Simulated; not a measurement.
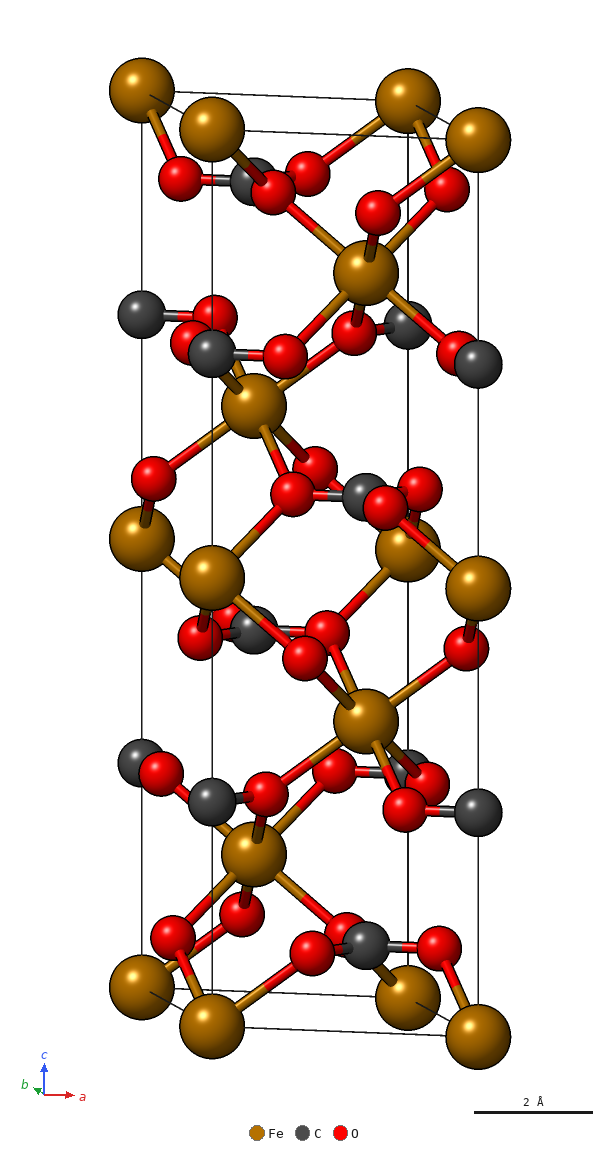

View slightly off an axis, drawn as a ball-and-stick model. Atoms at the boundary of the conventional unit cell (the box) are drawn once for each face, edge or corner they touch.

Contacts drawn as bonds: C–O up to 1.65 Å, Fe–O up to 2.57 Å (cut-off distances).

The composition is FeCO3.

### Give the coordination environment of O.

Each O has two Fe and one C in a distorted trigonal planar arrangement (about 2.2 Å to Fe, 1.3 Å to C).

### Give the coordination environment of C.

Three O in a trigonal planar arrangement at about 1.3 Å.

### How far does the bonding extend?

The bonds build a three-dimensional framework.

Shown is a structure as deposited in the Crystallography Open Database, scaled to 100.6 % of the listed volume, as it stood before any relaxation. It was run through an electronic-structure code as a DFT input.

The run behind this (20 atoms in its input) took 99 s on 4 threads (processor not recorded). The program was a development build.
